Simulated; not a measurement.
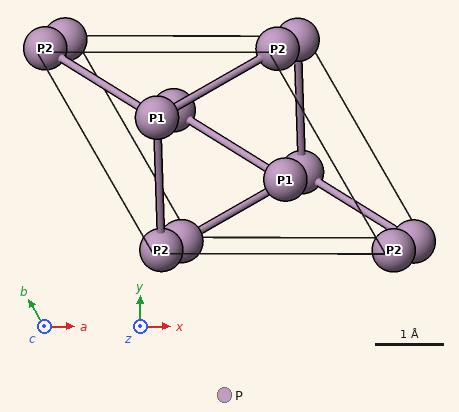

Energy scan for solid P (R-3m), in which P1 (one in each cell of 2 atoms) is moved over the plane of the Cartesian directions x and y, all else fixed. The picture shows the reference cell. The picture is a ball-and-stick view of the conventional cell (3 times the calculation's cell), seen nearly along the normal of the scanned plane. Lengths and directions refer to the drawn axes.

Level of theory: DFT PBEsol+D3(BJ), scalar-relativistic, plane waves, PAW. (plane-wave cutoff 420 eV; k-point mesh 18 × 18 × 18; occupations gaussian; smearing width 0.15 eV; no spin polarisation). Energies (free energies at the smearing named) are counted from the cell as listed in its source, which wasn't relaxed.

Input
```yaml
crystal:
  lattice:
    - [1.725725178, 0.9963478961, 3.1296800121]
    - [-1.725725178, 0.9963478961, 3.1296800121]
    - [0.0, -1.9926957921, 3.1296800121]
  atoms:
    - { symbol: P, position: [0.22708025, 0.22708025, 0.22708025] }
    - { symbol: P, position: [0.77291975, 0.77291975, 0.77291975] }
basis:
  ecutwfc: 420
kpoints:
  mp_grid: { grid: [18, 18, 18] }
hamiltonian:
  xc: pbesol
  dispersion: d3bj
scf:
  occupations: { method: gaussian, width: 0.15 }
output:
  forces: true
  stress: true
  eigenvalues: true
```

Run as
```bash
dft run input.yaml --threads 1 --pin off --max-ram 2560MiB --backend cpu --events-out ev --progress --plain --runs-dir out
```

Question: Predict the energy profile on a grid with rows −0.30, −0.15, 0.00, 0.15, 0.30 and columns −0.30, −0.15, 0.00, 0.15, 0.30 (displacement along x (Å); displacement along y (Å)).

Answer: Rows: displacement along x (Å); columns: displacement along y (Å); values in meV/cell.

```csv
,−0.30,−0.15,0.00,0.15,0.30
−0.30,422,235,253,410,665
−0.15,339,103,59,139,307
0.00,319,68,0,49,188
0.15,339,103,59,139,307
0.30,422,235,253,410,665
```

In pairs of (displacement along x (Å); displacement along y (Å)): the lowest computed point lies at (0.00, 0.00) (0 meV/cell), the highest at (−0.30, 0.30), (0.30, 0.30) (665 meV/cell).  Over the ranges scanned the energy rises by about as much along both axes.

Run times: 15 of the runs behind this (PBEsol+D3(BJ) single point; inputs of 2 atoms) took 3.1 to 24 s of wall time each (median 16 s), on one thread of AMD EPYC 9R45 (Zen 5). The hosts were shared with other jobs. The program was a development build.
